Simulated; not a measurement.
MoBr3

Input

```
crystal:
  lattice:
    - [7.5259001791, 0.0, 0.0]
    - [-3.7629500896, 6.5176207415, 0.0]
    - [0.0, 0.0, 6.047067]
  atoms:
    - { symbol: Mo, position: [0.0, 0.0, 0.0], spin: 1.76 }
    - { symbol: Mo, position: [0.0, 0.0, 0.5], spin: 1.76 }
    - { symbol: Br, position: [0.281341, 0.281341, 0.75] }
    - { symbol: Br, position: [0.718659, 0.0, 0.75] }
    - { symbol: Br, position: [0.718659, 0.718659, 0.25] }
    - { symbol: Br, position: [0.281341, 0.0, 0.25] }
    - { symbol: Br, position: [0.0, 0.281341, 0.25] }
    - { symbol: Br, position: [0.0, 0.718659, 0.75] }
basis:
  ecutwfc: 420
kpoints:
  mp_grid: { grid: [6, 6, 6] }
hamiltonian:
  xc: pbe
scf:
  occupations: { method: gaussian, width: 0.1 }
output:
  forces: true
  stress: true
  eigenvalues: true
  populations: true
  write_density: true
  write_potential: true
  elf: true
  volumetric_format: npy
magnetization:
  spin_polarized: true
relax:
  adjacent_minimum: "off"
  f_tol: 0.01
  max_steps: 80
  cell: { stress_tol: 0.05 }
```

Command:

```sh
dft run input.yaml --threads 1 --pin off --max-ram 2560MiB --backend cpu --events-out ev --progress --plain --runs-dir out
```

Below, planes, directions and counts refer to the conventional cell (a = 7.53 Å, b = 7.53 Å, c = 6.03 Å, α = 90.00°, β = 90.00°, γ = 120.00°).

The fields are those of the relaxed geometry.

Space group P6₃/mcm; a cell that goes back to a database of computed crystals (as listed there, or changed since), not necessarily the ambient phase; started from the database_193 prototype, which need not be the ambient phase; the SCF solution may not be the lowest one; the program warned that another magnetic order may lie lower; spin-polarised.

Theory: DFT PBE, scalar-relativistic, plane waves, PAW.

The density is the valence pseudo-density of a PAW calculation; it isn't the true density close to the nuclei.

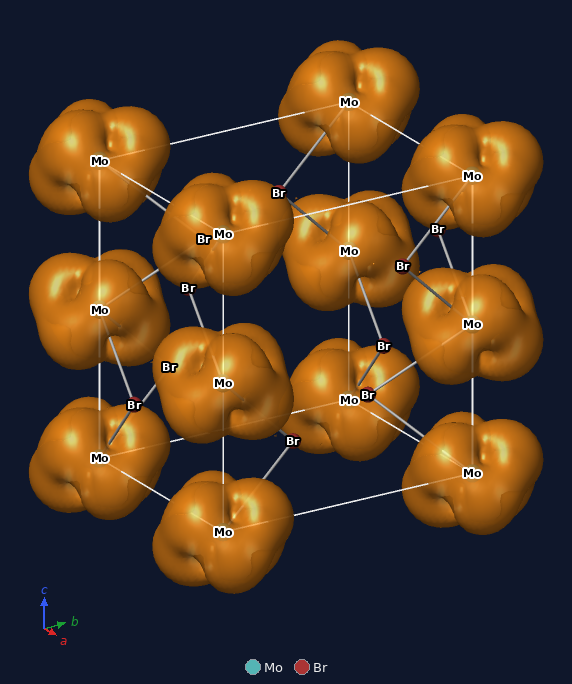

Figure 1. Isosurfaces of the spin density at +0.05 (orange) and −0.05 e/Å³ (purple), seen slightly off an axis. Sticks mark near contacts.

**Describe the spin distribution.**

The largest spin moments sit on Mo: +1.5 μB (×2) in one cell of 8 atoms: parallel moments (a ferromagnetic arrangement) in this solution. The cell of the calculation (8 atoms) carries 4.3 μB of net spin moment. Only one sign reaches the isovalue.

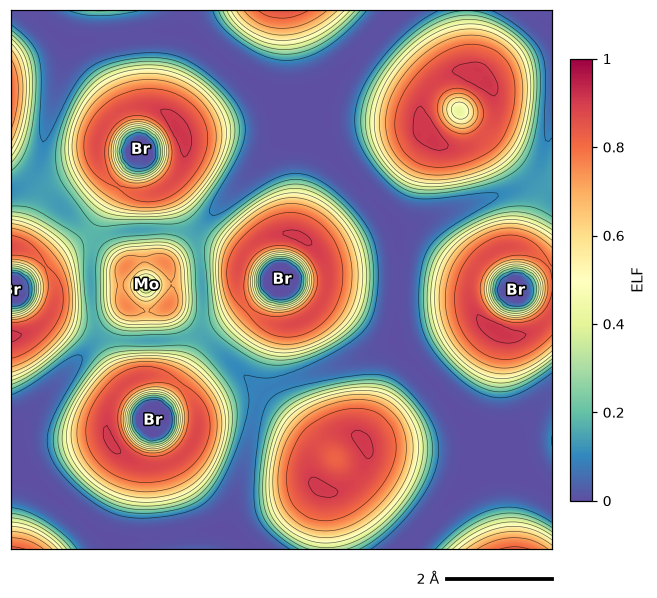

Figure 2. ELF on the (111) plane of the conventional cell.

**What do the fields say about this system?**

The plane passes through Mo and Br nuclei.
Atoms just off the plane (Br, 0.5 Å away) can leave unmarked features too.
Mo–Br (2.59 Å): the ELF is about 0.40 at the midpoint.
The features right at Mo lie inside the PAW spheres, where the map follows smoothed inner orbitals and isn't to be read closely.

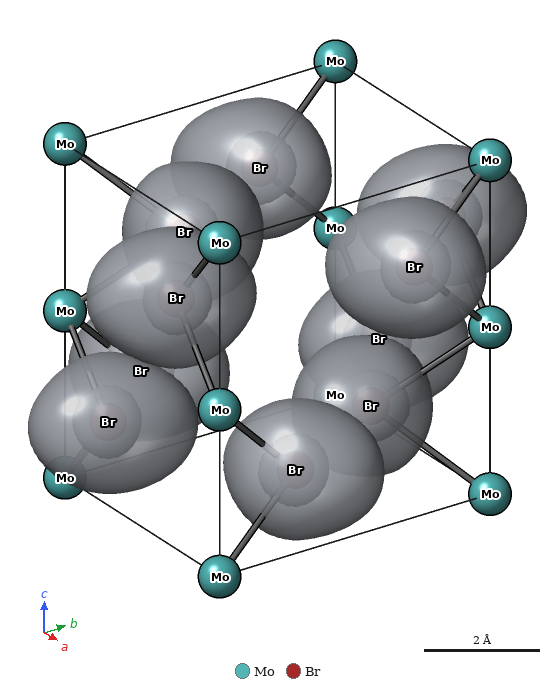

Figure 3. Isosurface of the ELF at 0.7 (grey), seen slightly off an axis. Core shells and regions of very low density are left out. Sticks mark near contacts.

**Where are the electrons localised?**

The surface consists of six regions wrapped around Br (the valence shell of each), counted in one cell of 8 atoms. Regions shared between cells count once.

The PBE cell relaxation behind this (8 atoms in its input) took 2.2 min (wall time) on one thread of Intel Xeon 6975P-C (Granite Rapids), with a peak memory of 0.95 GiB. The host was shared with other jobs. The program was a development build.
